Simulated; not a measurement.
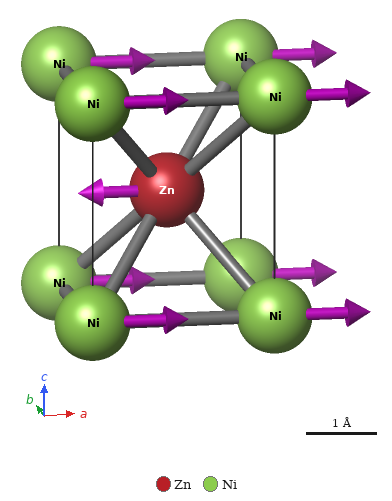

One vibrational mode of solid ZnNi at 0.98 times its rest volume at the zone centre. The purple arrows give the relative displacements of the atoms. Style: ball-and-stick. Shown: the cell of the calculation, slightly off an axis.

These are results of DFT PBEsol, scalar-relativistic, plane waves, PAW, not measurements. (plane-wave cutoff 420 eV; k-point mesh 16 × 16 × 14; occupations fermi dirac; smearing width 0.15 eV; no spin polarisation)

The frequencies depend somewhat on the k-mesh and the smearing.

Q: Give the symmetry, activity and frequency of this mode.

A: This is the E_u mode (doubly degenerate; one member of the set is drawn) at 28.8 meV, the lowest optical level, infrared-active by symmetry. The Ni sublattice moves against the Zn sublattice, along a; the kinetic energy is shared as Ni 53 %, Zn 47 %. The crystal is a metal, so free carriers screen the infrared response.

Limits of the set-up: an element that often carries a moment was run without spin polarisation.

Cost: the PBEsol phonon run behind this needed 1.9 min on one thread of Arm Neoverse V2, with a peak memory of 1.2 GiB. Launch command: `dft run input.yaml --threads 1 --pin off --max-ram 3072MiB --backend cpu --events-out ev --progress --plain --runs-dir out`. The host was shared, and the program was a development build.
